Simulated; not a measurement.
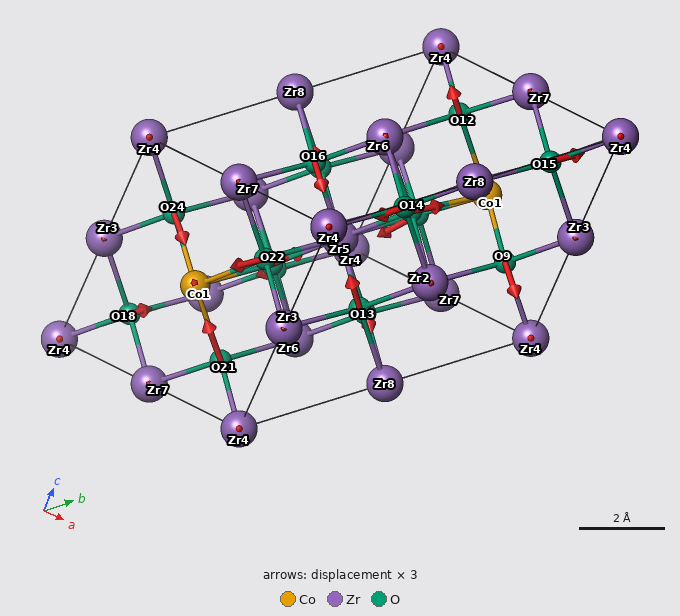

A relaxation of a defect cell of composition Zr$_{7}$CoO$_{16}$. The starting structure is drawn; red arrows show the displacements, magnified 3 times.

A ball-and-stick model of the cell of the calculation, reduced to other axes, seen from a free direction. Lengths and directions refer to the drawn axes.

Case: Co on a Zr site (a), charge +0, atoms relaxed at the host's cell.

All numbers below come from an electronic-structure code, DFT PBE, scalar-relativistic, plane waves, PAW. Settings: plane-wave cutoff 420 eV; k-point mesh 2 × 2 × 2; occupations gaussian; smearing width 0.01 eV; collinear spin; atoms relaxed in a fixed cell; force threshold 0.025 eV/Å; at most 45 steps.

Question: Which element moves most?

Answer: Oxygen: up to 0.41 Å, against 0.06 Å for cobalt.

Question: What happened in the run?

Answer: The energy falls by 1.992 eV per cell of the calculation in 7 accepted moves (9 points after the start). Largest force component: 0.95 eV/Å at the start, 0.013 eV/Å at the end. The line search rejected the trial step at point 5 of the run, counted from 0. 1 step only repeated the SCF at the same geometry. The largest moves, 0.41 Å, are those of O atoms. Largest moves by element: O 0.41 Å, Co 0.06 Å, Zr 0.04 Å. The cell doesn't change. Some distances before and after: Co–O 2.167 → 2.597 Å, Co–O 2.207 → 2.597 Å, Co–O 2.244 → 1.860 Å, Co–O 2.229 → 2.597 Å. Among the angles between lasting bonds that change: Zr–O–Zr 105.8° → 116.8°, Zr–O–Zr 111.5° → 101.2°, Zr–O–Zr 110.7° → 101.2°.

Limits of the set-up: the periodic images lie only 7.2 Å apart, so the values are limited by the cell's size.

Time and hardware: a run of the PBE relaxation behind this (24 atoms in its input) took 2.8 min (wall time) on 4 threads of Arm Neoverse V1, with a peak memory of 1.3 GiB. The command was `dft run input.yaml --threads 4 --pin off --max-ram 10240MiB --backend cpu --events-out ev --progress --plain --runs-dir out`. The machine was shared, so the time is rough. The program was a development build.
